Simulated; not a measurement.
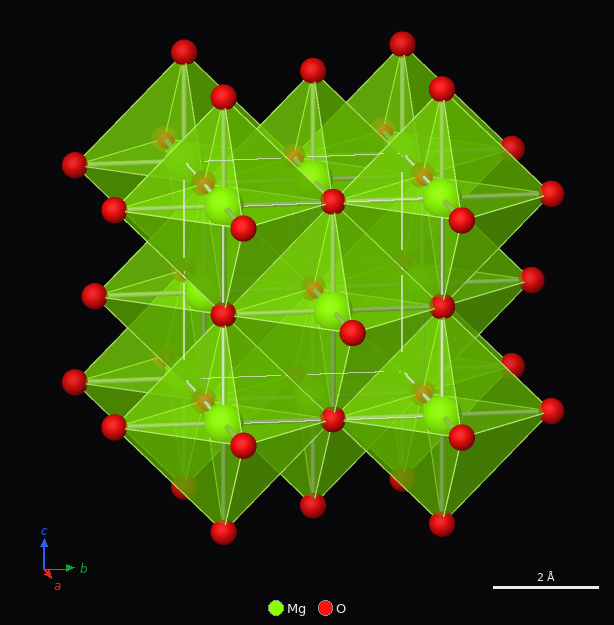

This polyhedral model is shown slightly off an axis. Lines trace the edges of the conventional unit cell. A few atoms beyond the faces are included.

MgO, space group Fm-3m (No. 225), a = 4.25 Å, b = 4.25 Å, c = 4.25 Å, α = 90.00°, β = 90.00°, γ = 90.00°.

Method used: DFT PBE, scalar-relativistic, plane waves, PAW. It ran with E_cut = 420 eV, k-points about 0.32 Å⁻¹ apart, no spin polarisation.

**How large a gap does the method give, if there is one?**

An insulator at this level, with a gap of 4.46 eV on the k-mesh (the true edges may lie between mesh points, so the gap can be somewhat smaller).

**What value of the electronic dielectric constant results?**

ε∞ averages 3.2.

The model was built from a structure listed in the Materials Project. Earlier steps of the study may have refined or changed the cell and positions. The program was used for an electronic-structure calculation on it.

Timing: the PBE phonon run behind this took 4.5 s of wall time on 8 threads of Arm Neoverse V1, with a peak memory of 0.41 GiB. The host was shared with other jobs. The program was a development build.
